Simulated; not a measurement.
Input file:

```
crystal:
  lattice:
    - [3.0322239879, 0.0, 0.0]
    - [-1.516111994, 2.6259830035, 0.0]
    - [0.0, 0.0, 7.524137]
  atoms:
    - { symbol: Ta, position: [0.6666666667, 0.3333333333, 0.82607] }
    - { symbol: Ta, position: [0.3333333333, 0.6666666667, 0.17393] }
    - { symbol: Ta, position: [0.0, 0.0, 0.5] }
    - { symbol: "N", position: [0.0, 0.0, 0.0] }
hamiltonian:
  xc: blyp
  pseudopotentials: { kind: paw }
kpoints:
  mp_grid: { grid: [7, 7, 3] }
  band_path:
    path:
      - [[0.0, 0.0, 0.0], [0.5, 0.0, 0.0], [0.3333333333, 0.3333333333, 0.0], [0.0, 0.0, 0.0], [0.0, 0.0, 0.5], [0.5, 0.0, 0.5], [0.3333333333, 0.3333333333, 0.5], [0.0, 0.0, 0.5]]
      - [[0.5, 0.0, 0.5], [0.5, 0.0, 0.0]]
      - [[0.3333333333, 0.3333333333, 0.0], [0.3333333333, 0.3333333333, 0.5]]
    npoints: 14
scf:
  occupations: { method: fermi_dirac, width: 0.05 }
  n_extra_bands: 10
output:
  forces: true
  stress: true
  eigenvalues: true
  fatbands: false
  write_density: true
  write_potential: true
  elf: true
  volumetric_format: npy
```

Run with:

```sh
dft run input.yaml --threads 2 --pin off --max-ram 5632MiB --backend cpu --events-out ev --progress --plain --runs-dir out
```

Below, planes, directions and counts refer to the conventional cell (a = 3.03 Å, b = 3.03 Å, c = 7.52 Å, α = 90.00°, β = 90.00°, γ = 120.00°).

Space group P-3m1; a cell that goes back to a database of computed crystals (as listed there, or changed since), not necessarily the ambient phase; computed pressure about 7 GPa in this cell.

Computed with Kohn-Sham DFT of a periodic cell, BLYP, built-in PAW.

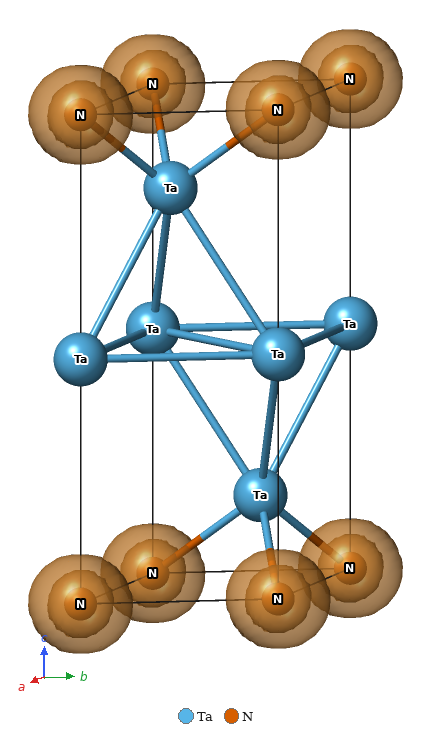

Ta$_{3}$N. Isosurface of the electron localisation function at 0.75 (orange), seen slightly off an axis. Only the valence region is drawn (cores and ρ < 0.01 e/Å³ removed). Sticks mark near contacts.

In a PAW calculation such maps are meaningful between the atoms, not at the nuclei.

> What do the ELF domains correspond to?

At this value the surface marks out one region wrapped around N (its valence shell), counted in one cell of 4 atoms. Regions shared between cells count once. Along the contacts the grid gives the following. Ta–N (2.19 Å): the ELF peaks at about 0.80 in the valence shell of N, 0.7 Å from its nucleus, and drops to about 0.15 between the two atoms (no shared electron pair shows on this line). Ta–Ta (3.01 Å): the ELF is about 0.35 at the midpoint.

The BLYP band structure behind this (4 atoms in its input) took 4 s on 2 threads of Arm Neoverse V2, with a peak memory of 0.39 GiB. The host was shared, so the time is rough. The program was a development build.
